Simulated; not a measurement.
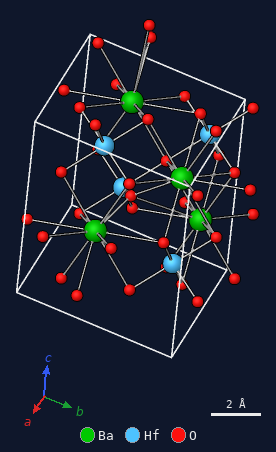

A defect cell of composition Ba4Hf4O11 (cell charge +2) (started half-way along a vacancy jump, in the symmetry of that start), before the relaxation. A ball-and-stick model of the cell of the calculation (origin shifted), seen from a free direction.

Method: DFT PBE, scalar-relativistic, plane waves, PAW.

Input
```yaml
crystal:
  lattice:
    - [-4.2060992453, 4.2060992453, 4.2060663988]
    - [4.2060992453, -4.2060992453, 4.2060663988]
    - [4.2060992453, 4.2060992453, -4.2060663988]
  atoms:
    - { symbol: Ba, position: [0.7489901934, 0.7489901934, 0.5] }
    - { symbol: Ba, position: [0.2489901934, 0.2489901934, 0.5] }
    - { symbol: Ba, position: [0.2489901934, 0.7489901934, 0.0] }
    - { symbol: Ba, position: [0.7489901934, 0.2489901934, 0.0] }
    - { symbol: Hf, position: [0.7489965595, 0.7489965595, 0.0] }
    - { symbol: Hf, position: [0.2489965595, 0.2489965595, 0.0] }
    - { symbol: Hf, position: [0.2489965595, 0.7489965595, 0.5] }
    - { symbol: Hf, position: [0.7489965595, 0.2489965595, 0.5] }
    - { symbol: O, position: [0.9990104855, 0.2490104855, 0.75] }
    - { symbol: O, position: [0.9990104855, 0.7490104855, 0.25] }
    - { symbol: O, position: [0.4990104855, 0.2490104855, 0.25] }
    - { symbol: O, position: [0.2490104855, 0.4990104855, 0.25] }
    - { symbol: O, position: [0.7490104855, 0.9990104855, 0.25] }
    - { symbol: O, position: [0.7490104855, 0.4990104855, 0.75] }
    - { symbol: O, position: [0.2490104855, 0.9990104855, 0.75] }
    - { symbol: O, position: [0.4990068283, 0.8740068283, 0.625] }
    - { symbol: O, position: [0.9990031712, 0.4990031712, 0.5] }
    - { symbol: O, position: [0.9990031712, 0.9990031712, 0.0] }
    - { symbol: O, position: [0.4990031712, 0.4990031712, 0.0] }
total_charge: 2
basis:
  ecutwfc: 420
kpoints:
  mp_grid: { grid: [4, 4, 4] }
hamiltonian:
  xc: pbe
scf:
  occupations: { method: gaussian, width: 0.05 }
output:
  forces: true
  stress: true
  eigenvalues: true
  write_density: true
  write_potential: true
  elf: true
  volumetric_format: npy
relax:
  adjacent_minimum: "off"
  f_tol: 0.02
  max_steps: 60
  escape_saddle: false
```

Run as
```bash
dft run input.yaml --threads 4 --pin off --max-ram 9216MiB --backend cpu --events-out ev --progress --plain --runs-dir out
```

> What does the optimiser find from here?

After 9 accepted moves (10 points after the start) the energy has fallen by 7.157 eV per cell of the calculation. Largest force component: 23 eV/Å at the start, 0.014 eV/Å at the end. 1 step only repeated the SCF at the same geometry. The largest move is that of O16, 1.26 Å along [0 1 −1]. Largest moves by element: O 1.26 Å, Hf 0.20 Å, Ba 0.08 Å. The cell stays as it was. Some distances before and after: Hf8–O16 3.325 → 2.159 Å, Ba2–O16 3.934 → 3.103 Å, Hf7–O16 1.487 → 2.076 Å, Ba1–O16 2.576 → 2.850 Å. New near contacts form: Hf8–O16 (3.33 → 2.16 Å). Bond angles that change, for instance: O10–Hf7–O16 135.0° → 98.4°, Ba1–O16–Hf7 125.3° → 96.7°, O16–Hf7–O17 135.0° → 163.1°.

After the run, drawn alike:

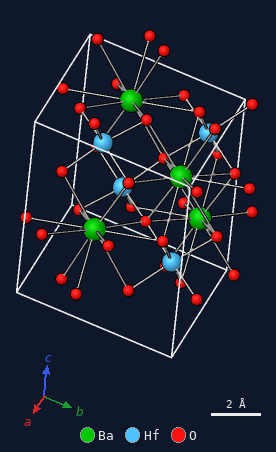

Limits of the set-up: the periodic images lie only 7.3 Å apart, so the values are limited by the cell's size; the cell is charged, on a uniform background, and energies carry no finite-size correction.

Run time: the PBE relaxation behind this (19 atoms in its input) took 9.1 min (wall time) on 4 threads of Arm Neoverse V1, with a peak memory of 1.5 GiB. The host was shared, and the program was a development build.
